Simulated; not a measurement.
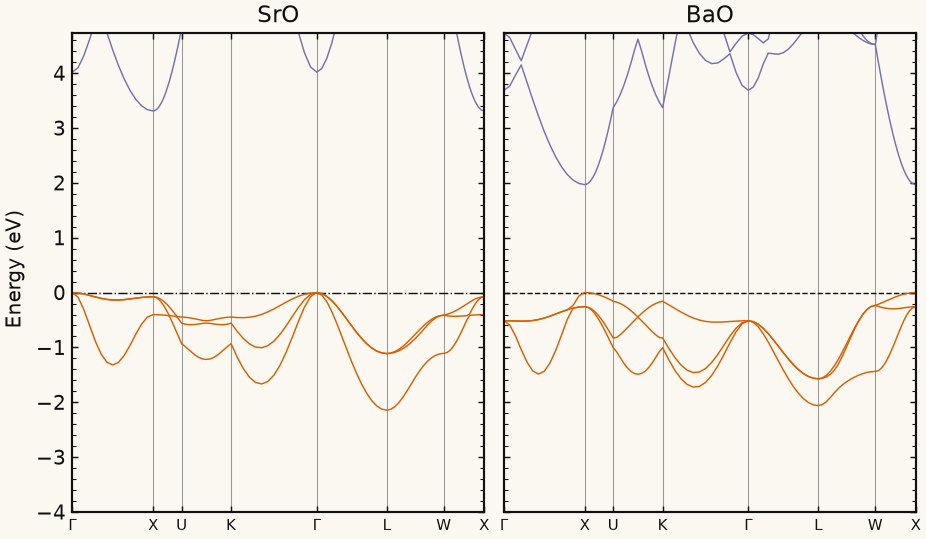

Band structures of two compounds with space group Fm-3m and 2 atoms in the cell that differ in one element, each in its own cell. Zero is the valence-band top, or the Fermi level for a metal. DFT, PBE, all-electron LAPW, scalar-relativistic, no spin polarisation.

### What does putting Ba in place of Sr do to the gap?

Gaps along the path: SrO 3.31 eV (indirect), at 17.0 Å³ per atom; BaO 1.97 eV (direct), at 20.8 Å³ per atom. Going from Sr to the heavier Ba narrows the gap by 1.34 eV.

Timing: of two timed runs behind this (inputs of 2 atoms), the shorter took 8.1 s of wall time and the longer 20 s, on one thread of Intel Xeon Platinum 8488C (Sapphire Rapids). The hosts were shared, and the program was a development build.
